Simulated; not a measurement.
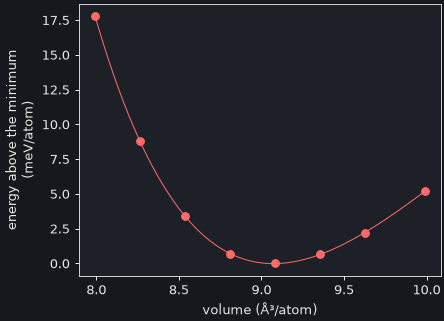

The plot gives the computed energy above the minimum against volume.

How it was computed, with an electronic-structure code: third-order Birch-Murnaghan fit to density functional energies at scaled volumes of the given relaxed cell, shape and atoms relaxed at each volume; energies count from the fitted minimum; plane waves with PAW datasets, Γ-centred k mesh. Level: PBE with D3(BJ), no spin polarisation.

### For which of these solids was it computed?
A. FeS, P4/nmm (No. 129)
B. ZrBr, R-3m (No. 166)
C. BN, Fmm2 (No. 42)

C, BN: energy above the minimum from 0.0 meV/atom to 17.8 meV/atom, V0 9.072 Å³/atom, B0 27.3 GPa. The others give: FeS, energy above the minimum from 0.0 meV/atom to 39.2 meV/atom, V0 15.49 Å³/atom, B0 35.8 GPa; ZrBr, energy above the minimum from −0.2 meV/atom to 63.7 meV/atom, V0 24.6 Å³/atom, B0 33.6 GPa.

For BN, limits of the calculation: pressure derivative unusual.

For FeS, limits of the calculation: no spin polarisation, a magnetic state may lie lower; pressure derivative unusual.

For ZrBr, limits of the calculation: pressure derivative unusual.

Timing: 24 of the runs behind this (inputs of 2 to 4 atoms) took 13 s to 3.2 min of wall time each (median 40 s), on 1 to 2 threads of various Arm Neoverse and Intel Xeon processors (where recorded). Some hosts were shared, and the program was a development build.
